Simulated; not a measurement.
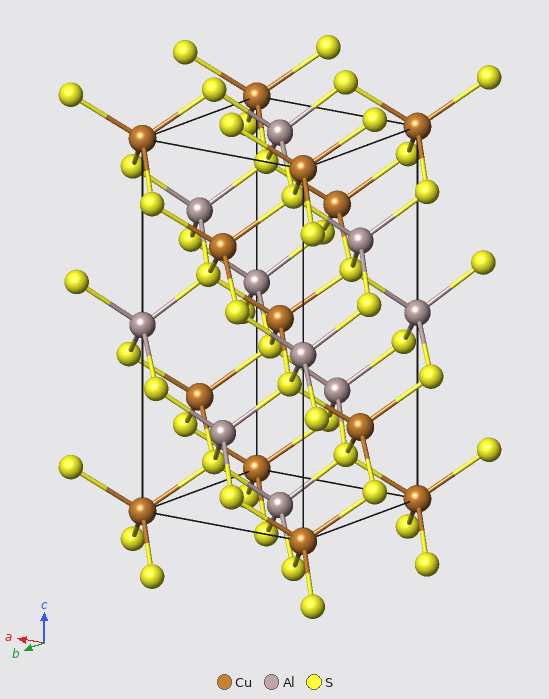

View from a general direction, drawn as a ball-and-stick model. The edges of the conventional unit cell are marked. Some atoms of the next cells are drawn as well.

Cell parameters: a = 5.273 Å, b = 5.273 Å, c = 10.325 Å, α = 90.00°, β = 90.00°, γ = 90.00°.

The bonds drawn are Al–S up to 2.79 Å, Cu–S up to 2.93 Å (cut-off distances).

The composition is AlCuS2.

Lattice type?

Answer. Body-centred tetragonal.

Identify the space group.

Answer. I-42d (No. 122), with Cu on 4a, Al on 4b and S on 8d.

To which structure type does it belong?

Answer. Chalcopyrite.

What is Al bonded to?

Answer. Four S in a tetrahedral arrangement at about 2.2 Å.

How many neighbours does S have, and of what kind?

Answer. Two Cu and two Al in a tetrahedral arrangement (about 2.3 Å to Cu, 2.2 Å to Al).

How far does the bonding extend?

Answer. The bonds build a three-dimensional framework.

Note that this is a structure as deposited in the Crystallography Open Database, scaled to 96.6 % of the listed volume, and that it hasn't been relaxed. It was run through an electronic-structure code as a DFT input.

At this level of theory the cell isn't at rest (force components up to 0.8 eV/Å), so its distances can differ from those at equilibrium, the more so the softer the solid.

Run time: the run behind this (8 atoms in its input) took 1.7 min (wall time) on one thread (processor not recorded). The command was `dft run input.yaml --threads 1 --pin off --max-ram 2560MiB --backend cpu --events-out ev --progress --plain --runs-dir out`. The program was a development build.
